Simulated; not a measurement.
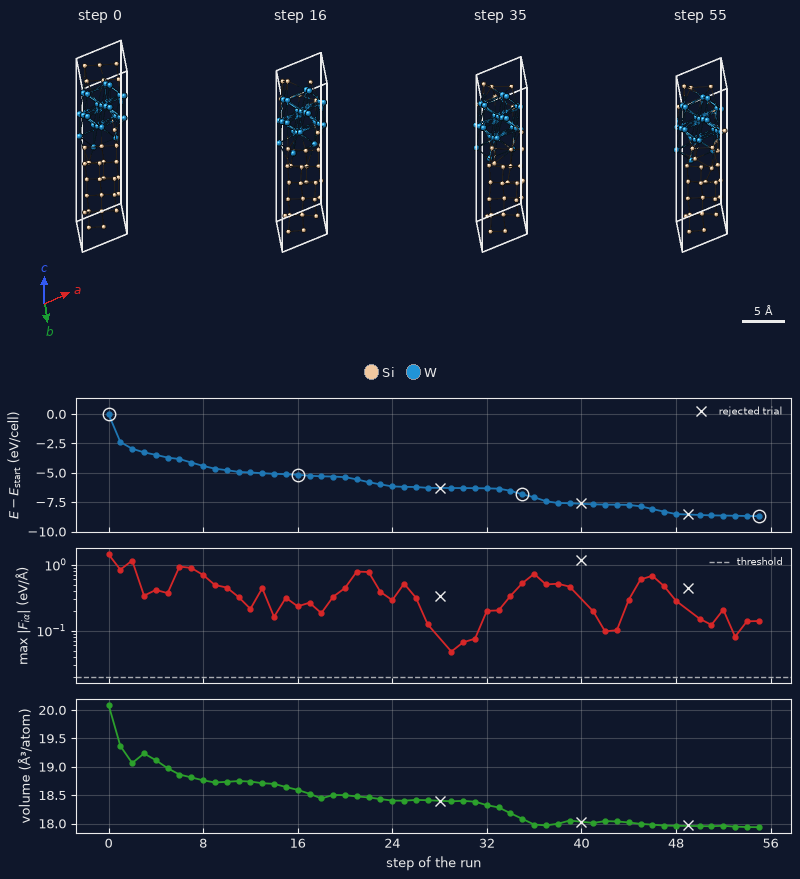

Frames of a relaxation of an interface cell of composition Si15W8, marked on the history of the run. A ball-and-stick model of the cell of the calculation (origin shifted), seen from a free direction.

Case: film shifted by (0, 0) in the plane.

The calculation used an electronic-structure code, DFT PBE, scalar-relativistic, plane waves, PAW. (plane-wave cutoff 420 eV; k-point mesh 6 × 6 × 2; occupations gaussian; smearing width 0.1 eV; no spin polarisation; cell relaxed at fixed a, b, gamma, alpha, beta; force threshold 0.02 eV/Å; at most 70 steps)

Question: Describe the path.

Answer: The run was cut off at its time limit before the relaxation converged, so the last structure is only a point on the way. The energy falls by 8.677 eV per cell of the calculation in 52 accepted moves (55 points after the start). Largest force component: 1.4 eV/Å at the start, 0.14 eV/Å at the end. Pressure: −3.53 GPa at the start and 3.86 GPa at the end. The line search rejected the trial steps at points 28, 40, 49 of the run, counted from 0. The atom that moves furthest relative to the cell is a Si atom (2.14 Å in a general direction near [3 2 0]). By element the largest moves are Si 2.14 Å, W 0.52 Å. The volume changes by −10.7 %, with a = b unchanged at 6.699 Å, c 23.780 → 21.226 Å (−10.7 %). Some distances before and after: Si–W 5.236 → 2.566 Å, Si–W 4.769 → 2.615 Å, Si–W 4.578 → 2.487 Å, Si–W 4.937 → 2.971 Å. New near contacts form: Si–W (3.82 → 2.70 Å), Si–W (3.82 → 2.73 Å), Si–W (3.87 → 2.56 Å), Si–W (3.87 → 2.63 Å). Near contacts open: Si–Si (2.37 → 3.66 Å), Si–Si (2.37 → 3.68 Å), Si–Si (2.37 → 3.82 Å). Among the angles between lasting bonds that change: Si–Si–W 105.9° → 174.2°, Si–Si–Si 109.5° → 55.5°, Si–Si–W 120.6° → 73.8°. Cost: 54 min on 8 threads of AMD EPYC 9R45 96-Core Processor (Zen 5) (shared host), peak memory 11 GiB. From step 0 to 16: a Si atom moves most (1.73 Å), volume −7.5 %, energy −5.162 eV per cell of the calculation. From step 16 to 35: a Si atom moves most (1.14 Å), volume −2.7 %, energy −1.666 eV per cell of the calculation. From step 35 to 55: a Si atom moves most (1.21 Å), volume −0.8 %, energy −1.848 eV per cell of the calculation.
